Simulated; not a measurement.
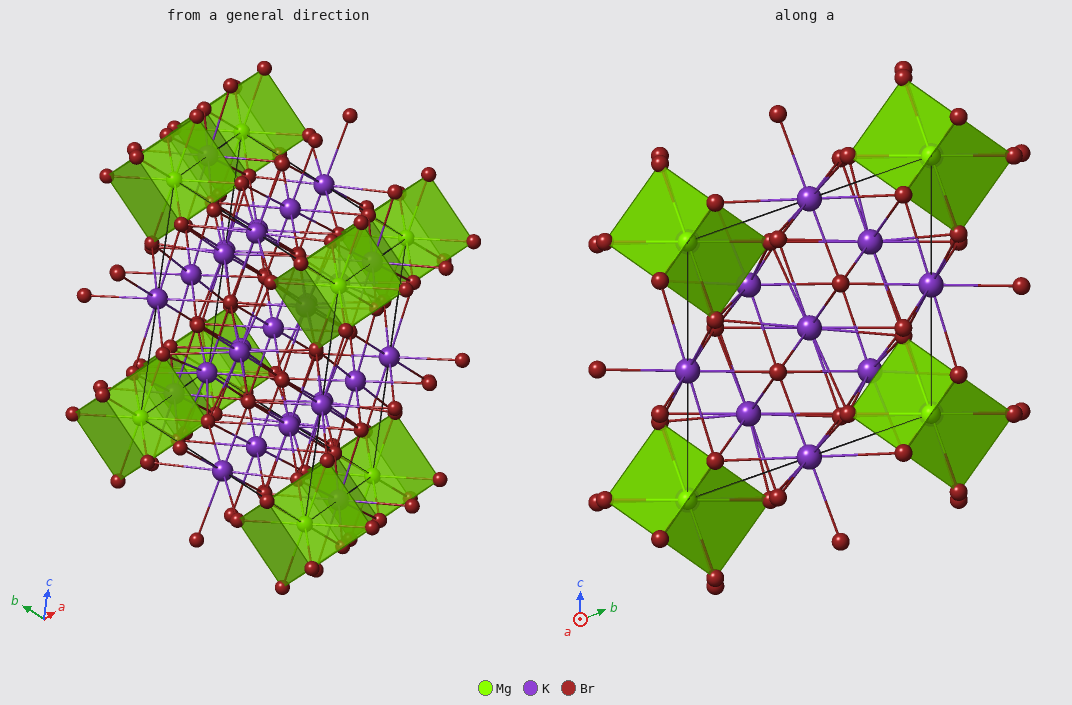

This polyhedral model is shown from a general direction and along the a axis. The box is the simulation cell; atoms on or close to its faces, edges and corners are drawn wherever they repeat. Some neighbours outside the box are added.

Bonds shown: Br–K up to 4.20 Å, Br–Mg up to 3.39 Å (cut-off distances).

The composition is K₁₅MgBr₁₆.

What lies around Mg?

Each Mg has eight Br in a cubic arrangement.

Describe the environment of the K atoms.

Eight Br in a distorted cubic arrangement.

How far does the bonding extend?

With all bonds counted the structure is a three-dimensional framework. Leaving out the bonds to K, what remains is separate MgBr8 groups.

What polyhedra appear, and what do they share?

The polyhedra are MgBr8 cubes; they share no atoms with one another.

Provenance: a structure listed in the Materials Project, repeated into a supercell with a point defect put in. The atoms were relaxed in a fixed cell with DFT, PBE, plane-wave PAW, scalar-relativistic.

The run behind this (32 atoms in its input) took 2.8 min (wall time) on one thread of Arm Neoverse V1. The command was `dft run input.yaml --threads 1 --pin off --max-ram 3072MiB --backend cpu --events-out ev --progress --plain --runs-dir out`. The host was shared with other jobs. The program was a development build.
